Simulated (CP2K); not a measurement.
## Geometry relaxation, with input and output: AlN (part 2 of 3)

Continued. System: AlN (F-43m, 2 atoms in the cell). Method: DFT, PBE, Gaussian and plane waves, basis DZVP-MOLOPT-SR-GTH, GTH potentials (CP2K 2026.2); 7×7×7 k-mesh. The structure derives from a Materials Project entry. The geometry comes from this level: r2SCAN.

Geometry of the input (Å; fractional positions):
```
3.0899  0.0000  0.0000
1.5449  2.6759  0.0000
1.5449  0.8920  2.5229
Al 0.0000  -0.0000  -0.0000
N  0.7500  0.7500  0.7500
```

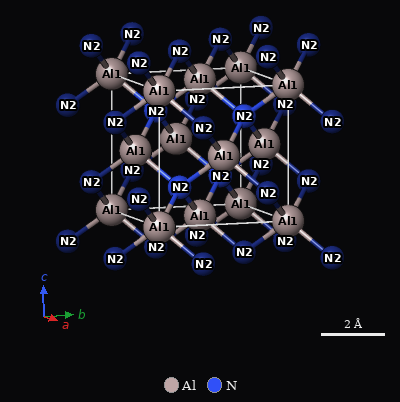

*The input geometry (ball-and-stick view of the cell 4 times as large as that of the calculation, set on its symmetry axes, seen slightly off an axis; neighbours outside the cell are drawn fainter; atoms are numbered from 1 in the order of the input).*

Log, continued:
```
  ------------------------------------------------------------------------------
     1 Broy./Diag. 0.30E+00    4.6     1.62598368       -12.2535701502 -1.23E+01
     2 Broy./Diag. 0.30E+00    5.7     0.26620609       -10.7298780270  1.52E+00
     3 Broy./Diag. 0.30E+00    5.3     0.09921239       -11.8964478980 -1.17E+00
     4 Broy./Diag. 0.30E+00    5.2     0.00552063       -12.1398244671 -2.43E-01
     5 Broy./Diag. 0.30E+00    4.8     0.00231301       -12.1131532731  2.67E-02
     6 Broy./Diag. 0.30E+00    5.4     0.00048589       -12.1219095603 -8.76E-03
     7 Broy./Diag. 0.30E+00    5.8     0.00021735       -12.1241019312 -2.19E-03
     8 Broy./Diag. 0.30E+00    5.9     0.00000934       -12.1231992379  9.03E-04
     9 Broy./Diag. 0.30E+00    5.1     0.00000910       -12.1232002438 -1.01E-06
    10 Broy./Diag. 0.30E+00    5.6     0.00000017       -12.1231951874  5.06E-06

  *** SCF run converged in    10 steps ***

  Electronic density on regular grids:         -7.9999999996        0.0000000004
  Core density on regular grids:                7.9999999990       -0.0000000010
  Total charge density on r-space grids:       -0.0000000006
  Total charge density g-space grids:          -0.0000000006

  Overlap energy of the core charge distribution:               0.00000000029272
  Self energy of the core charge distribution:                -30.49251467522296
  Core Hamiltonian energy:                                      8.68409396008385
  Hartree energy:                                              13.14163565870990
  Exchange-correlation energy:                                 -3.45641013128961
  Electronic entropic energy:                                  -0.00000000000000
  Fermi energy:                                                 0.28778690542456

  Total energy:                                               -12.12319518742610
  Total energy (extrapolated to T->0):                        -12.12319518742610

 ENERGY| Total FORCE_EVAL ( QS ) energy [hartree]            -12.123195439838627

 FORCES| Atomic forces [hartree/bohr]
 FORCES|   Atom     x               y               z               |f|
 FORCES|      1  6.82942222E-05  5.25103429E-05  3.71300279E-05   9.38087196E-05
 FORCES|      2 -6.83145611E-05 -5.25221697E-05 -3.71375998E-05   9.38331439E-05
 FORCES| Sum    -2.03388830E-08 -1.18267956E-08 -7.57183829E-09
 FORCES| Total atomic force                                       2.47159056E-08

 STRESS| Analytical stress tensor [bar]
 STRESS|                        x                   y                   z
 STRESS|      x        3.65866846610E+04   7.37560056804E+02   5.21647595257E+02
 STRESS|      y        7.37560056804E+02   3.55383864032E+04   4.60008728843E+02
 STRESS|      z        5.21647595257E+02   4.60008728843E+02   3.52118173301E+04
 STRESS| 1/3 Trace                                             3.57789627981E+04
 STRESS| Determinant                                           4.57473087185E+13

 STRESS| Eigenvectors and eigenvalues of the analytical stress tensor [bar]
 STRESS|                        1                   2                   3
 STRESS| Eigenvalues   3.48869724177E+04   3.52518409612E+04   3.71980750154E+04
 STRESS|      x          -0.000761039601     -0.560481500040      0.828166594914
 STRESS|      y          -0.576264500472      0.677076029308      0.457697799899
 STRESS|      z           0.817262899142      0.476894682975      0.323500873316

 SPGR STRESS| Symmetrized stress tensor [GPa]
 SPGR STRESS|                        x                   y                   z
 SPGR STRESS|      x        3.57682357742E+00  -1.16329715201E-03  -8.22806990637E-04
 SPGR STRESS|      y       -1.16329715201E-03   3.57816667349E+00  -9.50101137432E-04
 SPGR STRESS|      z       -8.22806990637E-04  -9.50101137432E-04   3.57883820170E+00
 SPGR STRESS| 1/3 Trace                                             3.57794281754E+00
 SPGR STRESS| Determinant                                           4.58036461617E+01

 SPGR STRESS| Eigenvectors and eigenvalues of the symmetrized stress tensor [GPa]
 SPGR STRESS|                        1                   2                   3
 SPGR STRESS| Eigenvalues   3.57569530334E+00   3.57862302635E+00   3.57951012292E+00
 SPGR STRESS|      x           0.783979614116     -0.620786566959     -0.000054156272
 SPGR STRESS|      y           0.506834609482      0.640122211411     -0.577375296571
 SPGR STRESS|      z           0.358461494838      0.452623013933      0.816478881525

 OPT| **************************************************************************
 OPT| Step number                                                              1
 OPT| Optimization method                                                   BFGS
 OPT| Total energy [hartree]                                      -12.1231954398
 OPT| Internal pressure [bar]                                   35779.4281753611
 OPT| Effective energy change [hartree]                            -0.0000391103
 OPT| Predicted energy change [hartree]                            -0.0000207601
 OPT| Scaling factor                                                0.0000000000
 OPT| Step size                                                     0.0040307646
 OPT| Trust radius                                                  0.4724315332
 OPT| Decrease in energy                                                     YES
 OPT| Used time [s]                                                       61.851
 OPT|
 OPT| Maximum step size                                             0.0040307646
 OPT| Convergence limit for maximum step size                       0.0030000000
 OPT| Maximum step size is converged                                          NO
 OPT|
 OPT| RMS step size                                                 0.0018601136
 OPT| Convergence limit for RMS step size                           0.0015000000
 OPT| RMS step size is converged                                              NO
 OPT|
 OPT| Maximum gradient                                              0.0035963967
 OPT| Convergence limit for maximum gradient                        0.0003000000
 OPT| Maximum gradient is converged                                           NO
 OPT|
 OPT| RMS gradient                                                  0.0016596620
 OPT| Convergence limit for RMS gradient                            0.0003000000
 OPT| RMS gradient is converged                                               NO
 OPT|
 OPT| Pressure deviation [bar]                                  35779.4281753611
 OPT| Pressure tolerance [bar]                                    300.0000000000
 OPT| Pressure is converged                                                   NO
 OPT| **************************************************************************
 OPT| Estimated peak process memory after this step [MiB]                    274

 --------------------------
 OPTIMIZATION STEP:      2
 --------------------------

 CELL| Volume [angstrom^3]:                                            21.280822
 CELL| Vector a [angstrom]:       3.106     0.000     0.000   |a| =     3.106043
 CELL| Vector b [angstrom]:       1.545     2.695     0.000   |b| =     3.106055
 CELL| Vector c [angstrom]:       1.545     0.892     2.543   |c| =     3.106061
 CELL| Angle (b,c), alpha [degree]:                                    60.229414
 CELL| Angle (a,c), beta  [degree]:                                    60.172243
 CELL| Angle (a,b), gamma [degree]:                                    60.172183
 CELL| Numerically orthorhombic:                                              NO
 CELL| Periodicity                                                           XYZ

 Extrapolation method: initial_guess

 Number of electrons:                                                          8
 Number of occupied orbitals:                                                  4
 Number of molecular orbitals:                                                12

 Number of orbital functions:                                                 26
 Number of independent orbital functions:                                     26

 SCF WAVEFUNCTION OPTIMIZATION

  ------------------------------------------------------------------------------
     1 Broy./Diag. 0.30E+00    4.9     1.61915069       -12.2420348597 -1.22E+01
     2 Broy./Diag. 0.30E+00    5.6     0.26732546       -10.7409391412  1.50E+00
     3 Broy./Diag. 0.30E+00    6.1     0.09695875       -11.9063802374 -1.17E+00
     4 Broy./Diag. 0.30E+00    5.2     0.00517102       -12.1396459586 -2.33E-01
     5 Broy./Diag. 0.30E+00    5.4     0.00229653       -12.1131403924  2.65E-02
     6 Broy./Diag. 0.30E+00    6.4     0.00049411       -12.1220707471 -8.93E-03
     7 Broy./Diag. 0.30E+00    6.3     0.00023139       -12.1242794168 -2.21E-03
     8 Broy./Diag. 0.30E+00    5.3     0.00000577       -12.1233341314  9.45E-04
     9 Broy./Diag. 0.30E+00    5.8     0.00000819       -12.1233453694 -1.12E-05
    10 Broy./Diag. 0.30E+00    5.4     0.00000133       -12.1233409200  4.45E-06
    11 Broy./Diag. 0.30E+00    4.8     0.00000078       -12.1233384887  2.43E-06

  *** SCF run converged in    11 steps ***

  Electronic density on regular grids:         -7.9999999996        0.0000000004
  Core density on regular grids:                7.9999999990       -0.0000000010
  Total charge density on r-space grids:       -0.0000000006
  Total charge density g-space grids:          -0.0000000006

  Overlap energy of the core charge distribution:               0.00000000022148
  Self energy of the core charge distribution:                -30.49251467522296
  Core Hamiltonian energy:                                      8.64643751302597
  Hartree energy:                                              13.16847260379638
  Exchange-correlation energy:                                 -3.44573393054214
  Electronic entropic energy:                                  -0.00000000000000
  Fermi energy:                                                 0.27941715316823

  Total energy:                                               -12.12333848872126
  Total energy (extrapolated to T->0):                        -12.12333848872126

 ENERGY| Total FORCE_EVAL ( QS ) energy [hartree]            -12.123338218334599

 FORCES| Atomic forces [hartree/bohr]
 FORCES|   Atom     x               y               z               |f|
 FORCES|      1  5.78315498E-04  4.41465900E-04  3.13452406E-04   7.92207907E-04
 FORCES|      2 -5.76917544E-04 -4.40327254E-04 -3.12658119E-04   7.90238599E-04
 FORCES| Sum     1.39795453E-06  1.13864545E-06  7.94287045E-07
 FORCES| Total atomic force                                       1.97019853E-06

 STRESS| Analytical stress tensor [bar]
 STRESS|                        x                   y                   z
 STRESS|      x        8.00132461069E+03   6.45737390853E+03   4.57801975940E+03
 STRESS|      y        6.45737390853E+03  -1.08986049035E+03   4.06565841332E+03
 STRESS|      z        4.57801975940E+03   4.06565841332E+03  -3.95393958108E+03
 STRESS| 1/3 Trace                                             9.85841513084E+02
 STRESS| Determinant                                           3.30310678820E+11

 STRESS| Eigenvectors and eigenvalues of the analytical stress tensor [bar]
 STRESS|                        1                   2                   3
 STRESS| Eigenvalues  -6.83239250308E+03  -3.60830104657E+03   1.33982180889E+04
 STRESS|      x          -0.000674994673     -0.563331240178      0.826230874648
 STRESS|      y          -0.577325199021      0.674848932873      0.459646094703
 STRESS|      z           0.816514028635      0.476693645478      0.325680839785

 SPGR STRESS| Symmetrized stress tensor [GPa]
 SPGR STRESS|                        x                   y                   z
 SPGR STRESS|      x        1.01996432835E-01  -3.06549916766E-04  -2.17327734020E-04
 SPGR STRESS|      y       -3.06549916766E-04   1.02349768931E-01  -2.51011624481E-04
 SPGR STRESS|      z       -2.17327734020E-04  -2.51011624481E-04   1.02526435717E-01
 SPGR STRESS| 1/3 Trace                                             1.02290879161E-01
 SPGR STRESS| Determinant                                           1.07028445352E-03

 SPGR STRESS| Eigenvectors and eigenvalues of the symmetrized stress tensor [GPa]
 SPGR STRESS|                        1                   2                   3
 SPGR STRESS| Eigenvalues   1.01698328255E-01   1.02470106048E-01   1.02704203180E-01
 SPGR STRESS|      x           0.783417543471     -0.621495596008     -0.000420385817
 SPGR STRESS|      y           0.507102987122      0.639612312377     -0.577704639334
 SPGR STRESS|      z           0.359309773083      0.452370770496      0.816245779755

 OPT| **************************************************************************
 OPT| Step number                                                              2
 OPT| Optimization method                                                   BFGS
 OPT| Total energy [hartree]                                      -12.1233382183
 OPT| Internal pressure [bar]                                    1022.9087916103
 OPT| Effective energy change [hartree]                            -0.0001427785
 OPT| Predicted energy change [hartree]                            -0.0001533630
 OPT| Scaling factor                                                0.0000000000
 OPT| Step size                                                     0.0333731779
 OPT| Trust radius                                                  0.4724315332
 OPT| Decrease in energy                                                     YES
 OPT| Used time [s]                                                       69.705
 OPT|
 OPT| Maximum step size                                             0.0333731779
 OPT| Convergence limit for maximum step size                       0.0030000000
 OPT| Maximum step size is converged                                          NO
 OPT|
 OPT| RMS step size                                                 0.0154010248
 OPT| Convergence limit for RMS step size                           0.0015000000
 OPT| RMS step size is converged                                              NO
 OPT|
 OPT| Maximum gradient                                              0.0001041536
 OPT| Convergence limit for maximum gradient                        0.0003000000
 OPT| Maximum gradient is converged                                          YES
 OPT|
 OPT| RMS gradient                                                  0.0000480649
 OPT| Convergence limit for RMS gradient                            0.0003000000
 OPT| RMS gradient is converged                                              YES
 OPT|
 OPT| Pressure deviation [bar]                                   1022.9087916103
 OPT| Pressure tolerance [bar]                                    300.0000000000
 OPT| Pressure is converged                                                   NO
 OPT| **************************************************************************
 OPT| Estimated peak process memory after this step [MiB]                    274

 --------------------------
 OPTIMIZATION STEP:      3
 --------------------------

 CELL| Volume [angstrom^3]:                                            21.292101
 CELL| Vector a [angstrom]:       3.106     0.000     0.000   |a| =     3.106473
 CELL| Vector b [angstrom]:       1.545     2.695     0.000   |b| =     3.106486
 CELL| Vector c [angstrom]:       1.545     0.892     2.543   |c| =     3.106492
 CELL| Angle (b,c), alpha [degree]:                                    60.235485
 CELL| Angle (a,c), beta  [degree]:                                    60.176805
 CELL| Angle (a,b), gamma [degree]:                                    60.176742
 CELL| Numerically orthorhombic:                                              NO
 CELL| Periodicity                                                           XYZ

 Extrapolation method: initial_guess

 Number of electrons:                                                          8
 Number of occupied orbitals:                                                  4
 Number of molecular orbitals:                                                12

 Number of orbital functions:                                                 26
 Number of independent orbital functions:                                     26

 SCF WAVEFUNCTION OPTIMIZATION
```

The PBE relaxation behind this (2 atoms in its input) took 5.4 min of wall time on 2 threads of AMD EPYC (Zen 3). The command was `cp2k.psmp -i run.inp`. The host was shared with other jobs.
